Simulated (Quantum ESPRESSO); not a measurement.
**SnO: 7 runs along one coordinate**

System: SnO (4 atoms in the cell).
Method: Kohn-Sham DFT of a periodic cell, r2SCAN, SG15 PBE 1.2, no spin polarisation (Quantum ESPRESSO 7.5).

The 7 runs differ only in the geometry, by an even scaling of the cell at fixed fractional positions. The structure derives from a Materials Project entry.

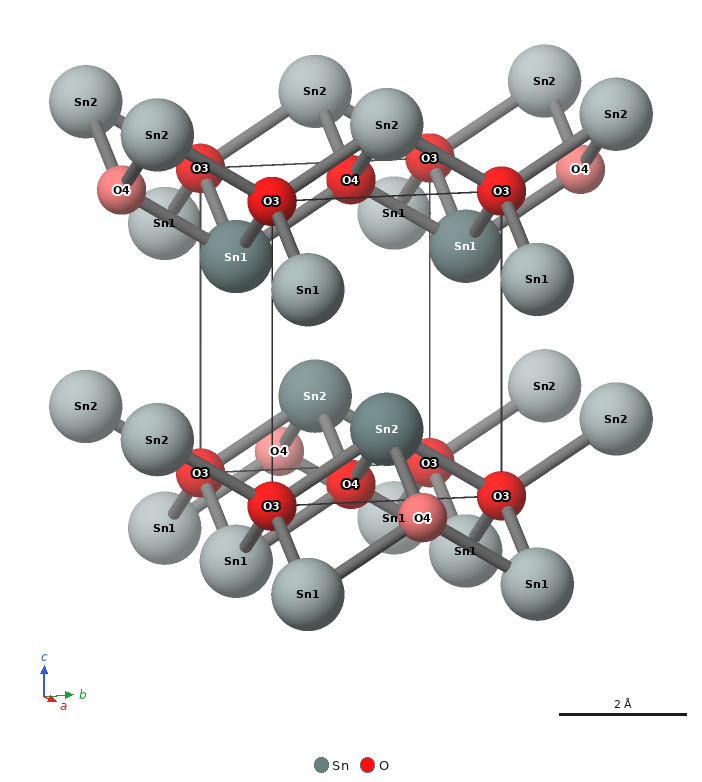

Figure 1. The structure of run 4 (ball-and-stick view of the cell of the calculation, seen slightly off an axis; neighbours outside the cell are drawn fainter; atoms are numbered from 1 in the order of the input). An atom can appear more than once, as a periodic image.

**Input of run 4**
```
&CONTROL
  calculation = 'scf'
  prefix = 'pwscf'
  outdir = './tmp'
  pseudo_dir = './pseudo'
  tprnfor = .true.
  tstress = .true.
  disk_io = 'nowf'
/
&SYSTEM
  ibrav = 0
  nat = 4
  ntyp = 2
  ecutwfc = 88
  nbnd = 28
  input_dft = 'r2scan'
  occupations = 'smearing'
  smearing = 'fd'
  degauss = 0.00367493
  nosym = .true.
  nr1 = 48
  nr2 = 48
  nr3 = 60
/
&ELECTRONS
  conv_thr = 1d-08
  electron_maxstep = 120
  mixing_beta = 0.5
/
ATOMIC_SPECIES
Sn   118.7100 Sn_ONCV_PBE-1.2.upf
O     15.9990 O_ONCV_PBE-1.2.upf
CELL_PARAMETERS angstrom
   3.8136952200    0.0000000000    0.0000000000
   0.0000000000    3.8136952200    0.0000000000
   0.0000000000    0.0000000000    4.8869133000
ATOMIC_POSITIONS crystal
Sn     0.5000000000    0.0000000000    0.7646261400
Sn     0.0000000000    0.5000000000    0.2353738600
O      0.0000000000    0.0000000000    0.0000000000
O      0.5000000000    0.5000000000    0.0000000000
K_POINTS automatic
4 4 3 0 0 0
```

Command:
```bash
OMP_NUM_THREADS=1 mpirun -n 2 pw.x -nk 2 -in pw.in > pw.out
```

Lattice vectors (Å) and fractional positions of run 4:
```
   3.813695    0.000000    0.000000
   0.000000    3.813695    0.000000
   0.000000    0.000000    4.886913
Sn  0.500000  0.000000  0.764626
Sn  0.000000  0.500000  0.235374
O   0.000000  0.000000  0.000000
O   0.500000  0.500000  0.000000
```

Run 3 differs from it as follows:
```diff
-   3.8136952200    0.0000000000    0.0000000000
-   0.0000000000    3.8136952200    0.0000000000
-   0.0000000000    0.0000000000    4.8869133000
+   3.7880991788    0.0000000000    0.0000000000
+   0.0000000000    3.7880991788    0.0000000000
+   0.0000000000    0.0000000000    4.8541142359
```

**Results, with one run withheld**

| run | volume per atom (Å³) | free energy per atom, from the lowest run given (meV) | pressure (GPa) | gap on the mesh (eV) |
| --- | --- | --- | --- | --- |
| 1 | 16.703 | 17.45 | 6.22 | 0.30 |
| 2 | 17.058 | 6.45 | 3.68 | 0.39 |
| 3 | 17.414 | ? | ? | ? |
| 4 | 17.769 | 0.00 | −0.68 | 0.55 |
| 5 | 18.125 | 3.52 | −2.53 | 0.62 |
| 6 | 18.480 | 10.94 | −4.18 | 0.69 |
| 7 | 18.835 | 21.84 | −5.67 | 0.75 |

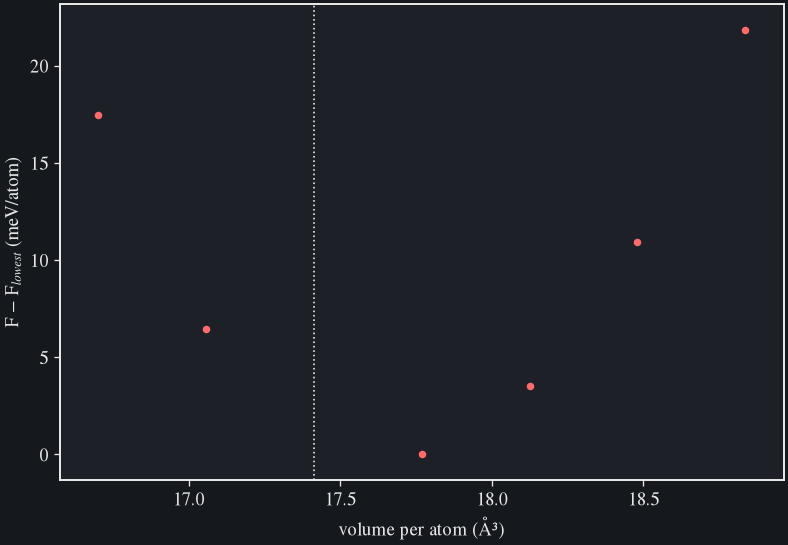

Figure 2. Free energy per atom of the runs given; the dotted line marks run 3.

Estimate the energy of run 3 from the others.

A cubic polynomial in V^(−2/3) (the Birch–Murnaghan form), fitted to the 6 runs given, misses them by at most 0.01 meV per atom. With x = V^(−2/3) − 0.14668 Å⁻², it reads F = 0.14203 − 931.44 x + 5.7045e+05 x² + 6.217e+05 x³ (meV per atom). At run 3 it gives 0.81 meV per atom, and the run itself gives 0.82. The slope of the fit gives a pressure −dF/dV of 1.41 GPa there, and the run prints 1.38 GPa. The fit has its minimum at 17.654 Å³ per atom, where V d²F/dV² gives 100 GPa. Cell shape and fractional positions are held, so this is the stiffness under even scaling; the relaxed bulk modulus wasn't computed and can be far lower in a crystal of layers, chains or molecules like this one. The gap on the mesh goes, without turning, from 0.30 eV in run 1 to 0.75 eV in run 7; run 3 has 0.47 eV. These are gaps of this functional on this mesh, which can miss the band edges; they aren't the measured gap.

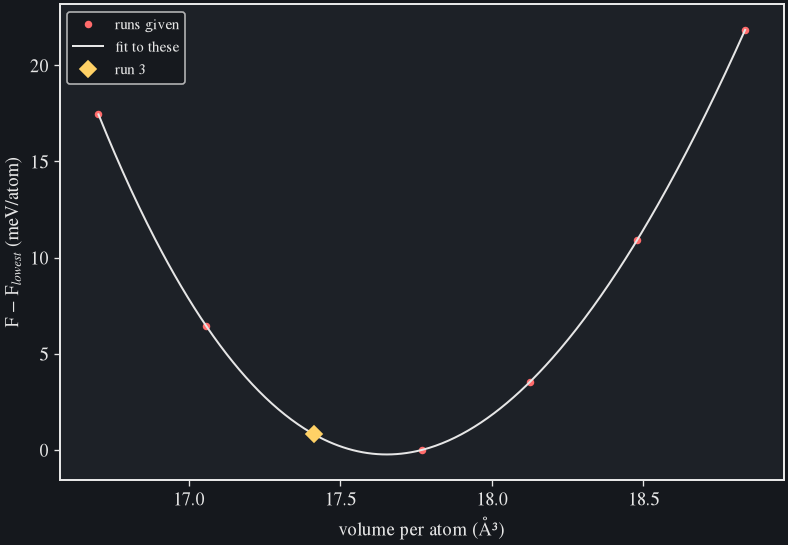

Figure 3. The fit and the withheld run.

**Some lines of the output (run 3)**
```
[...]
     total energy              =    -303.59985138 Ry
     total energy              =    -303.67813909 Ry
     total energy              =    -303.82319112 Ry
     total energy              =    -303.82662387 Ry
     total energy              =    -303.82672397 Ry
     total energy              =    -303.82675597 Ry
     total energy              =    -303.82675694 Ry
     total energy              =    -303.82675706 Ry
     total energy              =    -303.82675707 Ry
     the Fermi energy is    11.4499 ev
!    total energy              =    -303.82675708 Ry
     The total energy is F=E-TS. E is the sum of the following terms:
     Computing stress (Cartesian axis) and pressure
          total   stress  (Ry/bohr**3)                   (kbar)     P=       13.85
```

Notes: Further notes kept with the run: potentials made for another functional. Points of doubt noted for this run: coarse mesh; potentials made for another functional.

Cost: 7 timed runs behind this (r2SCAN single point; inputs of 4 atoms) took 2.1 to 2.4 min of wall time each (median 2.1 min), on 2 MPI ranks of Arm Neoverse V2. The hosts were shared, so the times are rough.
